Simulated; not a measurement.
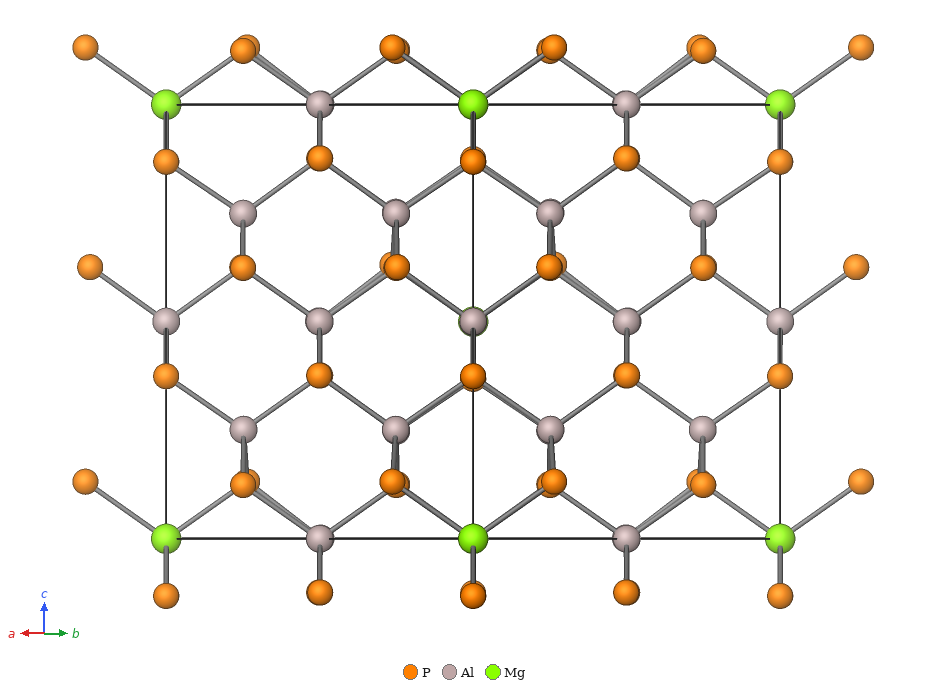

We look at a ball-and-stick model of the crystal along [110]. The parallelepiped is the drawn cell (a repeat of the simulation cell). Some neighbours outside the box are added.

Cell constants: a = 11.015 Å, b = 11.015 Å, c = 11.015 Å, α = 90.00°, β = 90.00°, γ = 90.00°.

Bonding distances used: Al–P up to 2.96 Å, Mg–P up to 3.17 Å (cut-off distances).

The composition is MgAl15P16.

Give the coordination environment of Al.

Answer. Each Al has four P in a tetrahedral arrangement at about 2.4 Å.

What does the coordination shell of Mg look like?

Answer. Four P in a tetrahedral arrangement at about 2.5 Å.

How far does the bonding extend?

Answer. The bonds build a three-dimensional framework.

Origin of the cell: a structure listed in the Materials Project, repeated into a supercell with a point defect put in. The atoms were relaxed in a fixed cell with the program, DFT PBE, scalar-relativistic, plane waves, PAW.

Cost: the PBE relaxation behind this (32 atoms in its input) took 68 s of wall time on 4 threads of Intel Xeon Platinum 8488C (Sapphire Rapids), with a peak memory of 1.8 GiB. The host was shared, so the time is rough. The program was a development build.
